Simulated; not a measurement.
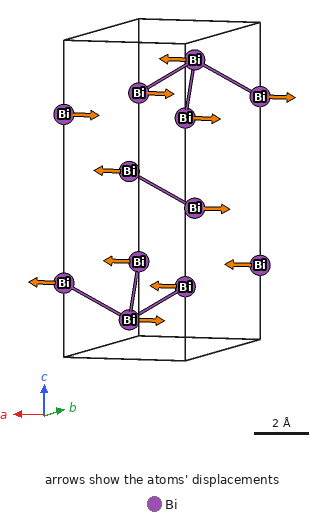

The lowest optical mode of crystalline Bi, space group R-3m (No. 166), at the zone centre. The orange arrows are the displacements of the atoms (eigenvector over the root of the mass), of arbitrary overall length and sign. A ball-and-stick model of the conventional cell (3 times the calculation's cell), seen from a free direction. Lengths and directions refer to the drawn axes.

All numbers below come from DFT PBE, scalar-relativistic, plane waves, PAW. (plane-wave cutoff 420 eV; k-point mesh 12 × 12 × 12; occupations fermi dirac; smearing width 0.15 eV; no spin polarisation)

The frequencies depend somewhat on the k-mesh and the smearing.

### Is this crystal at a minimum with respect to the drawn distortion?

Yes: this softest mode has a real frequency, and so have all others here. That speaks for this wave vector alone: the rest of the zone isn't judged here. This is the E_g mode (doubly degenerate; one member of the set is drawn) at 72 cm⁻¹, the lowest optical level, Raman-active by symmetry. All motion is along a; atoms of one kind move against one another, with no net shift of their sublattice.

The PBE phonon run behind this took 6.1 min (wall time) on one thread of Intel Xeon at 2.5 GHz (Skylake/Cascade Lake), with a peak memory of 2.3 GiB. The command was `dft run input.yaml --threads 1 --pin off --max-ram 3072MiB --backend cpu --events-out ev --progress --plain --runs-dir out`. The host was shared with other jobs. The program was a development build.
